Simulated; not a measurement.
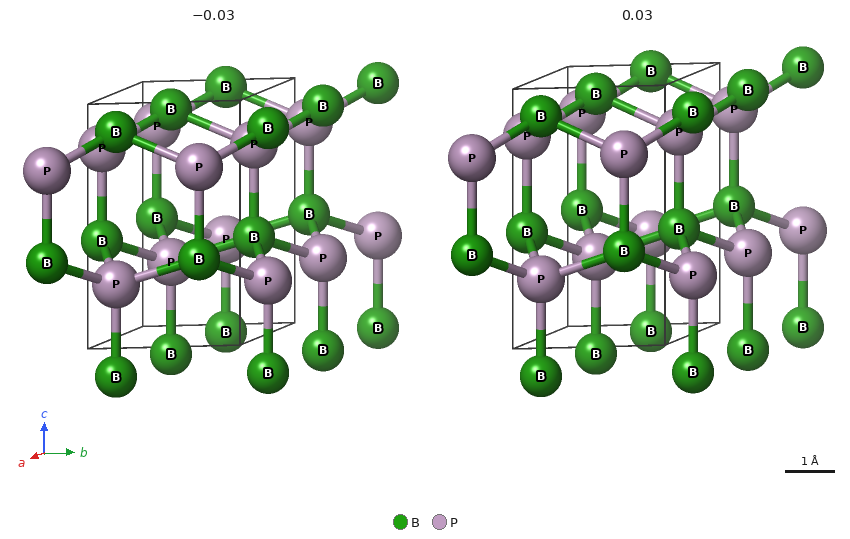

Crystalline BP (set up in P6_3mc), under strain along c alone (the other axes held, atoms relaxed), with energies (extrapolated to zero smearing) counted from the relaxed crystal, which is the row at zero. The picture shows the first and the last member. The picture is a ball-and-stick view of the cell of the calculation, repeated 3 × 2 × 1 with one cell outlined, seen slightly off an axis.

Computed with an electronic-structure code: DFT PBE, scalar-relativistic, plane waves, PAW. Set-up: plane-wave cutoff 420 eV; k-point mesh 12 × 12 × 6; occupations gaussian; smearing width 0.02 eV; no spin polarisation; atoms relaxed in a fixed cell; force threshold 0.008 eV/Å.

```
strain  energy (meV/atom)  a (Å)  c (Å)  band gap (eV)
 −0.03              15.76  3.200  5.146           0.96
 −0.02               6.86  3.200  5.200           1.04
 −0.01                  ?      ?      ?              ?
   0.0               0.00  3.200  5.306           1.08
  0.01               1.62  3.200  5.359           1.08
  0.02               6.33  3.200  5.412           1.09
  0.03              13.92  3.200  5.465           1.11
```

> One row is withheld. What does the calculation give there?

A parabola through three neighbouring rows (−0.03, −0.02, 0.0) gives, with Lagrange weights, (−0.3333)(15.76) + (1.0000)(6.86) + (0.3333)(0.00) = 1.61 meV/atom. The calculation gives 1.68 meV/atom (a = 3.200 Å, c = 5.253 Å). The estimate is 0.07 meV/atom too low. For the gap a parabola through the rows −0.03, −0.02, 0.0 gives 1.08 eV, and the calculation 1.07 eV (semilocal gaps, lower than measured ones as a rule). From the first member to the last: B–P 1.940 → 2.037 Å, B–P 1.953 → 1.974 Å.

The whole series:

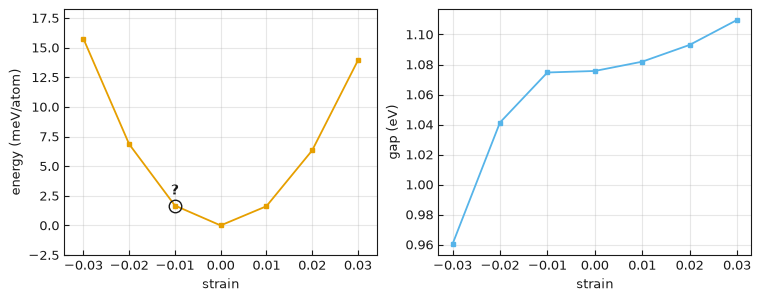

Wall-clock times with 4 atoms in the input, where recorded: PBE single point, 5.4 s on one thread of Arm Neoverse V1; PBE relaxation (6 runs), 10 to 15 s each on one thread of Intel Xeon Platinum 8488C (Sapphire Rapids). Launch command: `dft run input.yaml --threads 1 --pin off --max-ram 2560MiB --backend cpu --events-out ev --progress --plain --runs-dir out`. Each time covers all that its run computed. The hosts were shared, so the times are rough. The program was a development build.
